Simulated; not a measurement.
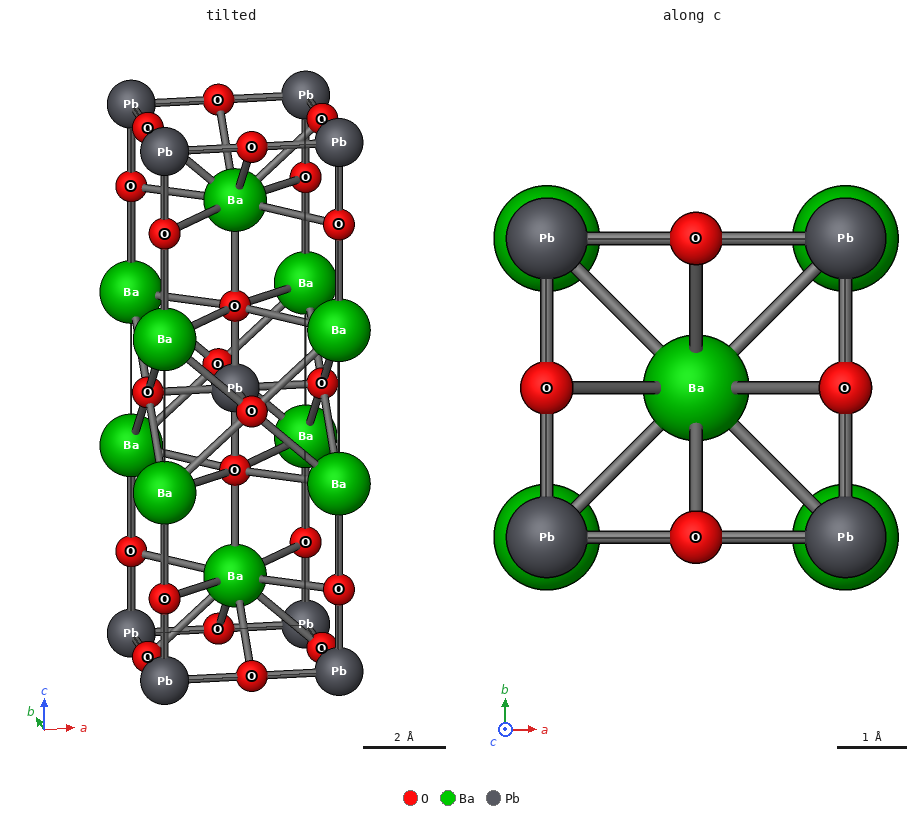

Structure drawing (ball-and-stick), viewed slightly off an axis and along the c axis. Thin lines show the conventional unit cell, with boundary atoms drawn in all their periodic places. Cell: a = 4.35 Å, b = 4.35 Å, c = 13.46 Å, α = 90.00°, β = 90.00°, γ = 90.00°.

About the cell: it is a structure as deposited in the Crystallography Open Database, scaled to 103.6 % of the listed volume, and it is unrelaxed. It was the input of a calculation with the program.

**What can be read from this drawing?**

The structure is one of Ba2PbO4. The structure has I4/mmm (No. 139) symmetry and a body-centred tetragonal lattice. The prototype is K₂NiF₄ type. Content of the cell: 4 Ba, 2 Pb, 8 O (Z = 2). Around each Ba lie nine O at about 2.7 to 3.1 Å. Around each Pb lie six O in an octahedral arrangement at about 2.1 to 2.2 Å. O takes two kinds of site: 4c with four Ba and two Pb in a distorted octahedral arrangement (about 2.9 Å to Ba, 2.2 Å to Pb); 4e with five Ba and one Pb in a distorted octahedral arrangement (about 2.7 to 3.1 Å to Ba, 2.1 Å to Pb). With all bonds counted the structure is a three-dimensional framework. Leaving out the bonds to Ba, what remains is PbO4 layers parallel to (001).

Theory: DFT, PAW plane waves, r2SCAN. Numerical settings: 500 eV cutoff, k-points about 0.26 Å⁻¹ apart, Fermi-Dirac smearing of 0.013 eV, no spin polarisation.

**How large a gap does the method give, if there is one?**

A semiconductor at this level, with a gap of 1.98 eV on the k-mesh.

**List the Bader charges.**

Ba +1.57 e; Pb +2.12 e; O -1.32 e.

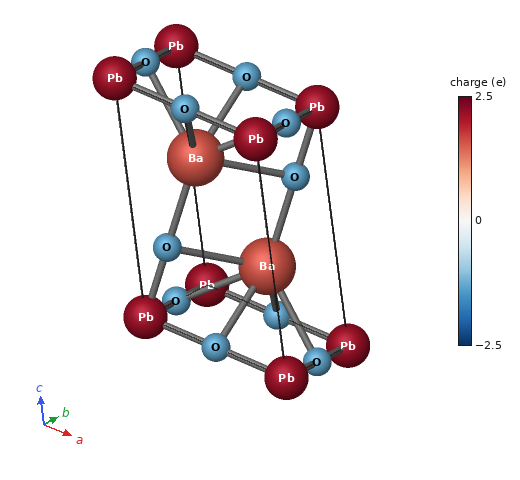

The atoms coloured by those charges. The run's cell of 7 atoms is drawn in a reduced setting, so axes and origin can differ from the first picture.

**Is this an equilibrium geometry for the method given?**

No. The largest force is 1.30 eV/Å, on O. The pressure is -0.8 GPa. The stress isn't hydrostatic: its largest component is 1.5 GPa in size.

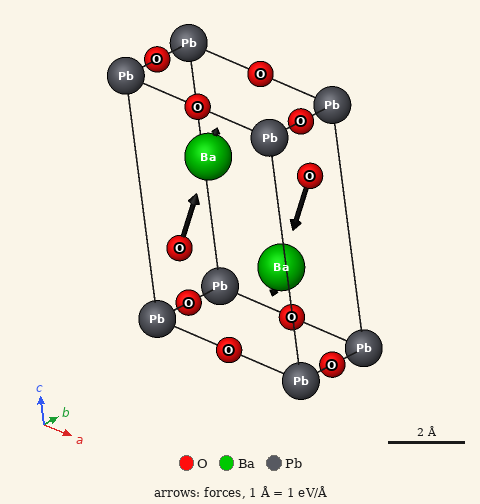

The forces as arrows. The run's cell of 7 atoms is drawn in a reduced setting, so axes and origin can differ from the first picture.

Timing: the run behind this (7 atoms in its input) took 2.4 min (wall time) on one thread (processor not recorded). The program was a development build.
